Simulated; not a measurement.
Geometry relaxation, with input and output: Al8In7Sb17 (part 3 of 3)

The same run, continued: Al8In7Sb17 (defect cell, 32 atoms in the cell); DFT PBE, scalar-relativistic, plane waves, PAW, no spin polarisation; cutoff 420 eV, 2×2×2 k-mesh, Gaussian smearing of 0.02 eV. The structure derives from a Materials Project entry. It belongs to a series of runs on one base structure; here: Sb on a In site (c), charge +0, atoms relaxed at the host's cell.

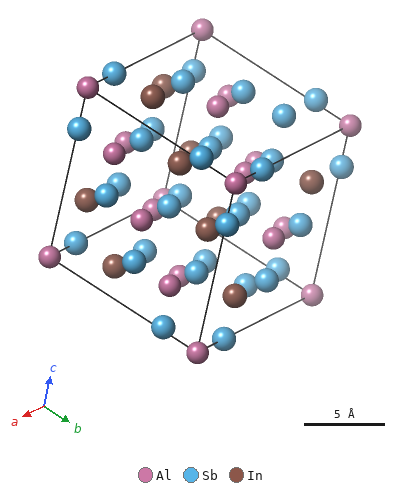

*The geometry at step 3 of the log (spheres-only view of the cell of the calculation, seen at an oblique angle).*

Log, continued:
```
  k-point 3: bands = ["-22.6977", "-22.6977", "-22.6929", "-22.6830", "-22.6807", "-22.1509", "-22.1418", "-22.1403", "-22.1403", "-22.1312", "-22.1312", "-22.1311", "-22.1301", "-22.1255", "-22.1249", "-22.1249", "-22.1241", "-22.0893", "-22.0892", "-22.0892", "-22.0891", "-22.0857", "-22.0857", "-22.0857", "-22.0857", "-22.0207", "-22.0203", "-22.0197", "-22.0197", "-22.0195", "-22.0193", "-22.0193", "-22.0185", "-22.0156", "-22.0155", "-22.0149", "-22.0144", "-22.0144", "-22.0140", "-22.0138",
      "-22.0134", "-22.0134", "-22.0131", "-22.0131", "-22.0131", "-22.0102", "-22.0098", "-22.0090", "-22.0090", "-22.0084", "-22.0081", "-22.0071", "-22.0071", "-22.0069", "-22.0069", "-22.0063", "-22.0055", "-22.0009", "-22.0004", "-22.0004", "-22.0002", "-21.9970", "-21.9969", "-21.9969", "-21.9969", "-21.9967", "-21.9967", "-21.9967", "-21.9965", "-21.9965", "-21.9962", "-21.9962", "-21.9958", "-21.9958", "-21.9958", "-21.9956", "-21.9956", "-21.9920", "-21.9920", "-21.9919",
      "-21.9917", "-21.9905", "-21.9904", "-21.9904", "-21.9904", "-8.0632", "-8.0534", "-8.0534", "-8.0487", "-8.0487", "-8.0485", "-8.0440", "-8.0405", "-8.0405", "-8.0365", "-8.0340", "-8.0335", "-8.0162", "-8.0162", "-8.0162", "-8.0042", "-8.0042", "-8.0008", "-8.0008", "-7.9998", "-7.9891", "-7.9746", "-7.9709", "-7.9709", "-7.9705", "-7.9628", "-7.9615", "-7.9607", "-7.9607", "-7.9582", "-7.9536", "-7.9530", "-7.9521", "-7.9411", "-7.9395",
      "-4.1421", "-3.5540", "-3.4878", "-3.4878", "-3.4499", "-3.4013", "-3.0096", "-2.9205", "-2.8695", "-2.8695", "-2.3539", "-2.3539", "-2.3489", "-2.2917", "-2.2893", "-2.2893", "-1.5332", "0.8677", "0.8936", "0.9003", "0.9125", "0.9125", "0.9130", "0.9398", "1.1080", "1.1080", "2.3386", "2.7223", "2.8215", "2.8215", "2.8353", "3.0320", "3.2674", "3.2783", "3.2783", "3.5858", "3.6122", "3.6135", "3.6253", "3.6515",
      "3.6697", "3.6697", "3.7104", "3.7104", "4.6446", "4.6446", "4.6545", "4.7633", "4.7633", "4.9483", "4.9483", "4.9868", "5.0257", "5.0341", "5.0385", "5.0937", "5.1920", "5.1920", "5.3383", "5.3566", "5.3566", "5.4012", "5.6206", "5.6206", "6.1466", "6.9091", "7.1857", "7.1857", "7.5683", "7.6592", "7.6592", "7.8148", "7.8539", "7.9725", "8.6037", "8.6298", "8.6548", "8.6548", "8.8865", "9.1919",
      "9.2927", "9.2927", "9.6271", "9.7116", "9.8158", "9.8158", "10.0588", "10.0588", "10.0603", "10.0736", "10.0805", "10.1005", "10.1170", "10.2034", "10.2034", "10.2137", "10.3062", "10.3062", "10.3280", "10.3280", "10.3457", "10.4130"]
--- Relaxed structure (4 steps of the walk, 4 accepted, 0 SCFs on fresh bases) ---
  F+E_penalty+E_count = -153724.24851373 eV   max|allowed force component| = 4.748e-3 eV/Å
  atoms:
    - { symbol: Al, position: [-0.003054464577709873, 0.24568991413232438, 0.7456804055498727] }
    - { symbol: Al, position: [9.50858245147639e-6, 0.004319594450127029, 1.0012651298724176] }
    - { symbol: Al, position: [-0.003054464577709873, 0.4956804055498728, 0.49568991413232427] }
    - { symbol: Al, position: [9.508582451476386e-6, 0.7512651298724172, 0.2543195944501272] }
    - { symbol: Al, position: [0.50305446457771, 0.49874437871003435, -0.0012651298724172919] }
    - { symbol: Al, position: [0.50305446457771, 0.7487348701275827, 0.7487443787100342] }
    - { symbol: Al, position: [0.4999904914175485, 0.2543100858676756, 0.25125562128996576] }
    - { symbol: Al, position: [0.4999904914175485, 0.0012556212899657135, 0.5043100858676758] }
    - { symbol: Sb, position: [0.25000000000000006, 0.75, 0.0] }
    - { symbol: In, position: [0.25000000000000006, 0.5016378806136914, 0.25078860492628063] }
    - { symbol: In, position: [0.25000000000000006, 0.0007886049262805783, 0.7516378806136914] }
    - { symbol: In, position: [0.25000000000000006, 0.25, 0.5] }
    - { symbol: In, position: [0.7491507243125892, -0.0016378806136913837, 0.24836211938630864] }
    - { symbol: In, position: [0.75, 0.25, 0.0] }
    - { symbol: In, position: [0.75, 0.75, 0.5] }
    - { symbol: In, position: [0.7508492756874109, 0.4992113950737195, 0.7492113950737194] }
    - { symbol: Sb, position: [-0.008276024156795982, 0.7626523286138442, 0.012652328613844188] }
    - { symbol: Sb, position: [-0.0006086226003610861, 0.5090790269402232, 0.258073633741491] }
    - { symbol: Sb, position: [-0.0006086226003610865, 0.008073633741490949, 0.7590790269402233] }
    - { symbol: Sb, position: [-0.001325243163276204, 0.25687646917325613, 0.5068764691732561] }
    - { symbol: Sb, position: [0.508276024156796, 0.0209283527706402, 0.2709283527706403] }
    - { symbol: Sb, position: [0.5006086226003612, 0.2586822563418523, 0.009687649540584514] }
    - { symbol: Sb, position: [0.5006086226003612, 0.7596876495405844, 0.508682256341852] }
    - { symbol: Sb, position: [0.5013252431632763, 0.5082017123365323, 0.7582017123365324] }
    - { symbol: Sb, position: [0.25000000000000006, 0.7373476713861558, 0.7290716472293598] }
    - { symbol: Sb, position: [0.25000000000000006, 0.4790716472293598, 0.9873476713861556] }
    - { symbol: Sb, position: [0.25000000000000006, 0.9917982876634676, 0.4931235308267438] }
    - { symbol: Sb, position: [0.25000000000000006, 0.24312353082674393, 0.24179828766346773] }
    - { symbol: Sb, position: [0.7489946068012677, 0.9909209730597767, 0.9903123504594156] }
    - { symbol: Sb, position: [0.7510053931987323, 0.24131774365814782, 0.7419263662585089] }
    - { symbol: Sb, position: [0.7489946068012677, 0.7403123504594156, 0.24092097305977667] }
    - { symbol: Sb, position: [0.7510053931987323, 0.49192636625850894, 0.49131774365814784] }
```

Trajectory as extended XYZ (Å, eV, eV/Å), 4 frames, from step=1 to step=4:
```
32
Lattice="-9.0766 0.0000 6.4307 0.0000 9.0766 -6.4307 0.0000 -9.0766 -6.4307" Properties=species:S:1:pos:R:3:forces:R:3 step=1 energy=-153724.05361
Al    0.0000   -4.5383   -6.4307    0.0853   0.0281   0.0404
Al    0.0000   -9.0766   -6.4307   -0.0281   0.0853  -0.0404
Al    0.0000    0.0000   -6.4307    0.0853  -0.0281   0.0404
Al    0.0000    4.5383   -6.4307   -0.0281  -0.0853  -0.0404
Al   -4.5383    4.5383    0.0000   -0.0853   0.0281   0.0404
Al   -4.5383    0.0000   -6.4307   -0.0853  -0.0281   0.0404
Al   -4.5383    0.0000    0.0000    0.0281   0.0853  -0.0404
Al   -4.5383   -4.5383    0.0000    0.0281  -0.0853  -0.0404
Sb   -2.2692    6.8075   -3.2154    0.0000   0.0000   0.0000
In   -2.2692    2.2692   -3.2154    0.0000  -0.0685  -0.0967
In   -2.2692   -6.8075   -3.2154    0.0000   0.0685  -0.0967
In   -2.2692   -2.2692   -3.2154    0.0000   0.0000   0.0000
In   -6.8075   -2.2692    3.2154   -0.0685   0.0000   0.0967
In   -6.8075    2.2692    3.2154    0.0000   0.0000   0.0000
In   -6.8075    2.2692   -3.2154    0.0000   0.0000   0.0000
In   -6.8075   -2.2692   -3.2154    0.0685   0.0000   0.0967
Sb    0.0000    6.8075   -4.9363    0.4976   0.0000  -0.5641
Sb    0.0000    2.2692   -4.9363   -0.0095   0.0180  -0.0721
Sb    0.0000   -6.8075   -4.9363   -0.0095  -0.0180  -0.0721
Sb    0.0000   -2.2692   -4.9363    0.0067   0.0000  -0.0835
Sb   -4.5383   -2.2692    1.4944   -0.4976   0.0000  -0.5641
Sb   -4.5383    2.2692    1.4944    0.0095  -0.0180  -0.0721
Sb   -4.5383    2.2692   -4.9363    0.0095   0.0180  -0.0721
Sb   -4.5383   -2.2692   -4.9363   -0.0067   0.0000  -0.0835
Sb   -2.2692    0.0000   -7.9251    0.0000   0.4976   0.5641
Sb   -2.2692   -4.5383   -7.9251    0.0000  -0.4976   0.5641
Sb   -2.2692    4.5383   -7.9251    0.0000  -0.0067   0.0835
Sb   -2.2692    0.0000   -1.4944    0.0000   0.0067   0.0835
Sb   -6.8075    0.0000   -7.9251    0.0180  -0.0095   0.0721
Sb   -6.8075   -4.5383   -1.4944   -0.0180   0.0095   0.0721
Sb   -6.8075    4.5383   -1.4944    0.0180   0.0095   0.0721
Sb   -6.8075    0.0000   -1.4944   -0.0180  -0.0095   0.0721
32
Lattice="-9.0766 0.0000 6.4307 0.0000 9.0766 -6.4307 0.0000 -9.0766 -6.4307" Properties=species:S:1:pos:R:3:forces:R:3 step=2 energy=-153724.17576
Al    0.0418   -4.5387   -6.3955   -0.0545  -0.0097  -0.0124
Al    0.0004   -9.0348   -6.4660    0.0097  -0.0545   0.0124
Al    0.0418    0.0004   -6.3955   -0.0545   0.0097  -0.0124
Al    0.0004    4.4965   -6.4660    0.0097   0.0545   0.0124
Al   -4.5801    4.5379    0.0352    0.0545  -0.0097  -0.0124
Al   -4.5801    0.0004   -6.3955    0.0545   0.0097  -0.0124
Al   -4.5387    0.0418   -0.0352   -0.0097  -0.0545   0.0124
Al   -4.5387   -4.5801   -0.0352   -0.0097   0.0545   0.0124
Sb   -2.2692    6.8075   -3.2154    0.0000   0.0000   0.0000
In   -2.2692    2.2406   -3.2407    0.0000   0.0860   0.0742
In   -2.2692   -6.7789   -3.2407    0.0000  -0.0860   0.0742
In   -2.2692   -2.2692   -3.2154    0.0000   0.0000   0.0000
In   -6.8361   -2.2692    3.2407    0.0860   0.0000  -0.0742
In   -6.8075    2.2692    3.2154    0.0000   0.0000   0.0000
In   -6.8075    2.2692   -3.2154    0.0000   0.0000   0.0000
In   -6.7789   -2.2692   -3.1900   -0.0860   0.0000  -0.0742
Sb    0.1328    6.8075   -5.0820   -0.1981   0.0000   0.3247
Sb    0.0049    2.2713   -4.9474    0.0444  -0.0045   0.1186
Sb    0.0049   -6.8096   -4.9474    0.0444   0.0045   0.1186
Sb    0.0027   -2.2692   -4.9418   -0.0125   0.0000   0.1349
Sb   -4.6711   -2.2692    1.3487    0.1981   0.0000   0.3247
Sb   -4.5432    2.2670    1.4833   -0.0444   0.0045   0.1186
Sb   -4.5432    2.2713   -4.9474   -0.0444  -0.0045   0.1186
Sb   -4.5410   -2.2692   -4.9418    0.0125   0.0000   0.1349
Sb   -2.2692    0.1328   -7.7794    0.0000  -0.1981  -0.3247
Sb   -2.2692   -4.6711   -7.7794    0.0000   0.1981  -0.3247
Sb   -2.2692    4.5356   -7.9196    0.0000   0.0125  -0.1349
Sb   -2.2692    0.0027   -1.4889    0.0000  -0.0125  -0.1349
Sb   -6.8054    0.0049   -7.9141   -0.0045   0.0444  -0.1186
Sb   -6.8096   -4.5432   -1.4833    0.0045  -0.0444  -0.1186
Sb   -6.8054    4.5334   -1.4833   -0.0045  -0.0444  -0.1186
Sb   -6.8096    0.0049   -1.4833    0.0045   0.0444  -0.1186
32
Lattice="-9.0766 0.0000 6.4307 0.0000 9.0766 -6.4307 0.0000 -9.0766 -6.4307" Properties=species:S:1:pos:R:3:forces:R:3 step=3 energy=-153724.24680
Al    0.0297   -4.5381   -6.3959   -0.0067  -0.0028   0.0029
Al   -0.0003   -9.0470   -6.4655    0.0028  -0.0067  -0.0029
Al    0.0297   -0.0003   -6.3959   -0.0067   0.0028   0.0029
Al   -0.0003    4.5086   -6.4655    0.0028   0.0067  -0.0029
Al   -4.5680    4.5386    0.0348    0.0067  -0.0028   0.0029
Al   -4.5680   -0.0003   -6.3959    0.0067   0.0028   0.0029
Al   -4.5381    0.0297   -0.0348   -0.0028  -0.0067  -0.0029
Al   -4.5381   -4.5680   -0.0348   -0.0028   0.0067  -0.0029
Sb   -2.2692    6.8075   -3.2154    0.0000   0.0000   0.0000
In   -2.2692    2.2701   -3.2336    0.0000   0.0055  -0.0057
In   -2.2692   -6.8084   -3.2336    0.0000  -0.0055  -0.0057
In   -2.2692   -2.2692   -3.2154    0.0000   0.0000   0.0000
In   -6.8066   -2.2692    3.2336    0.0055   0.0000   0.0057
In   -6.8075    2.2692    3.2154    0.0000   0.0000   0.0000
In   -6.8075    2.2692   -3.2154    0.0000   0.0000   0.0000
In   -6.8084   -2.2692   -3.1971   -0.0055   0.0000   0.0057
Sb    0.0877    6.8075   -5.0411   -0.0494   0.0000   0.0193
Sb    0.0089    2.2767   -4.9359   -0.0159  -0.0012  -0.0114
Sb    0.0089   -6.8150   -4.9359   -0.0159   0.0012  -0.0114
Sb    0.0094   -2.2692   -4.9195    0.0053   0.0000  -0.0171
Sb   -4.6260   -2.2692    1.3896    0.0494   0.0000   0.0193
Sb   -4.5472    2.2616    1.4948    0.0159   0.0012  -0.0114
Sb   -4.5472    2.2767   -4.9359    0.0159  -0.0012  -0.0114
Sb   -4.5477   -2.2692   -4.9195   -0.0053   0.0000  -0.0171
Sb   -2.2692    0.0877   -7.8203    0.0000  -0.0494  -0.0193
Sb   -2.2692   -4.6260   -7.8203    0.0000   0.0494  -0.0193
Sb   -2.2692    4.5289   -7.9419    0.0000  -0.0053   0.0171
Sb   -2.2692    0.0094   -1.5112    0.0000   0.0053   0.0171
Sb   -6.7999    0.0089   -7.9255   -0.0012  -0.0159   0.0114
Sb   -6.8150   -4.5472   -1.4948    0.0012   0.0159   0.0114
Sb   -6.7999    4.5295   -1.4948   -0.0012   0.0159   0.0114
Sb   -6.8150    0.0089   -1.4948    0.0012  -0.0159   0.0114
32
Lattice="-9.0766 0.0000 6.4307 0.0000 9.0766 -6.4307 0.0000 -9.0766 -6.4307" Properties=species:S:1:pos:R:3:forces:R:3 step=4 energy=-153724.24851
Al    0.0277   -4.5382   -6.3949    0.0041   0.0015   0.0033
Al   -0.0001   -9.0489   -6.4666   -0.0015   0.0041  -0.0033
Al    0.0277   -0.0001   -6.3949    0.0041  -0.0015   0.0033
Al   -0.0001    4.5106   -6.4666   -0.0015  -0.0041  -0.0033
Al   -4.5660    4.5384    0.0359   -0.0041   0.0015   0.0033
Al   -4.5660   -0.0001   -6.3949   -0.0041  -0.0015   0.0033
Al   -4.5382    0.0277   -0.0359    0.0015   0.0041  -0.0033
Al   -4.5382   -4.5660   -0.0359    0.0015  -0.0041  -0.0033
Sb   -2.2692    6.8075   -3.2154    0.0000   0.0000   0.0000
In   -2.2692    2.2769   -3.2310    0.0000  -0.0032  -0.0015
In   -2.2692   -6.8152   -3.2310    0.0000   0.0032  -0.0015
In   -2.2692   -2.2692   -3.2154    0.0000   0.0000   0.0000
In   -6.7998   -2.2692    3.2310   -0.0032   0.0000   0.0015
In   -6.8075    2.2692    3.2154    0.0000   0.0000   0.0000
In   -6.8075    2.2692   -3.2154    0.0000   0.0000   0.0000
In   -6.8152   -2.2692   -3.1998    0.0032   0.0000   0.0015
Sb    0.0751    6.8075   -5.0390   -0.0036   0.0000  -0.0021
Sb    0.0055    2.2783   -4.9373    0.0047  -0.0001  -0.0047
Sb    0.0055   -6.8166   -4.9373    0.0047   0.0001  -0.0047
Sb    0.0120   -2.2692   -4.9200   -0.0008   0.0000  -0.0022
Sb   -4.6134   -2.2692    1.3917    0.0036   0.0000  -0.0021
Sb   -4.5438    2.2600    1.4935   -0.0047   0.0001  -0.0047
Sb   -4.5438    2.2783   -4.9373   -0.0047  -0.0001  -0.0047
Sb   -4.5503   -2.2692   -4.9200    0.0008   0.0000  -0.0022
Sb   -2.2692    0.0751   -7.8224    0.0000  -0.0036   0.0021
Sb   -2.2692   -4.6134   -7.8224    0.0000   0.0036   0.0021
Sb   -2.2692    4.5263   -7.9414    0.0000   0.0008   0.0022
Sb   -2.2692    0.0120   -1.5107    0.0000  -0.0008   0.0022
Sb   -6.7984    0.0055   -7.9242   -0.0001   0.0047   0.0047
Sb   -6.8166   -4.5438   -1.4935    0.0001  -0.0047   0.0047
Sb   -6.7984    4.5328   -1.4935   -0.0001  -0.0047   0.0047
Sb   -6.8166    0.0055   -1.4935    0.0001   0.0047   0.0047
```

Results in brief:

```json
{"quantity": "outcome", "value": "converged"}
{"quantity": "electrons treated", "value": "370"}
{"quantity": "free energy", "value": "−153724.2485 eV"}
{"quantity": "Fermi energy", "value": "6.905 eV"}
{"quantity": "gap on the k-point mesh", "value": "none (metallic)"}
{"quantity": "final volume", "value": "1059.59 Å³"}
{"quantity": "largest force (length of the vector) at the end", "value": "0.007 eV/Å"}
{"quantity": "hardware", "value": "4 threads of Intel Xeon @ 2.50GHz (Skylake/Cascade Lake), 189 GiB of memory available, shared host"}
{"quantity": "wall time", "value": "2.6 min (CPU time 8.9 min)"}
{"quantity": "peak memory", "value": "4.3 GiB"}
```
